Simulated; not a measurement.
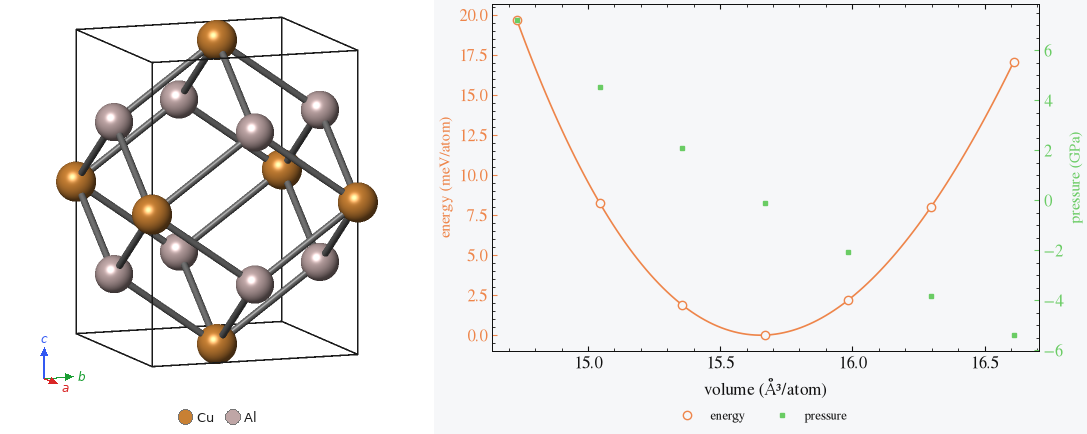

The figure shows the energy and pressure against volume for Al₂Cu, space group I4/mmm (No. 139). The conventional cell is drawn beside the plot.

Cell as given: a = 4.046 Å, b = 4.046 Å, c = 4.046 Å, α = 119.77°, β = 119.77°, γ = 90.41°; 3 atoms.

Calculation: all-electron LAPW DFT, no spin polarisation; energies at scaled volumes of the given cell, shape and fractions fixed, counted from the fit's minimum, third-order Birch-Murnaghan fit. Level: PBEsol.

k mesh 9×9×9; occupations Fermi–Dirac; smearing width 0.05 eV; potentials all electron LAPW, scalar relativistic; program settings basis error eV/atom 0.001.

Give the fitted equation-of-state parameters.

Answer. A third-order Birch–Murnaghan fit gives V0 = 15.65 Å³/atom, B0 = 104 GPa and B′ = 4.4.

Read off the course of the pressure.

Answer. It falls from 7.23 GPa at volume 14.73 Å³/atom to −5.40 GPa at 16.61 Å³/atom, and changes sign near 15.65 Å³/atom.

Caveats: the atomic fractions, and in a volume scan the shape, are frozen while scaling, which makes layered, chain and framework solids too stiff.

The computed values:

```csv
volume (Å³/atom),energy (meV/atom),pressure (GPa)
14.73,19.70,7.23
15.04,8.27,4.52
15.36,1.88,2.08
15.67,0.00,-0.11
15.98,2.19,-2.07
16.30,8.00,-3.83
16.61,17.07,-5.40
```

The PBEsol equation of state behind this (3 atoms in its input) took 94 s of wall time on 2 threads of Arm Neoverse V2. The host was shared, so the time is rough. The program was a development build.
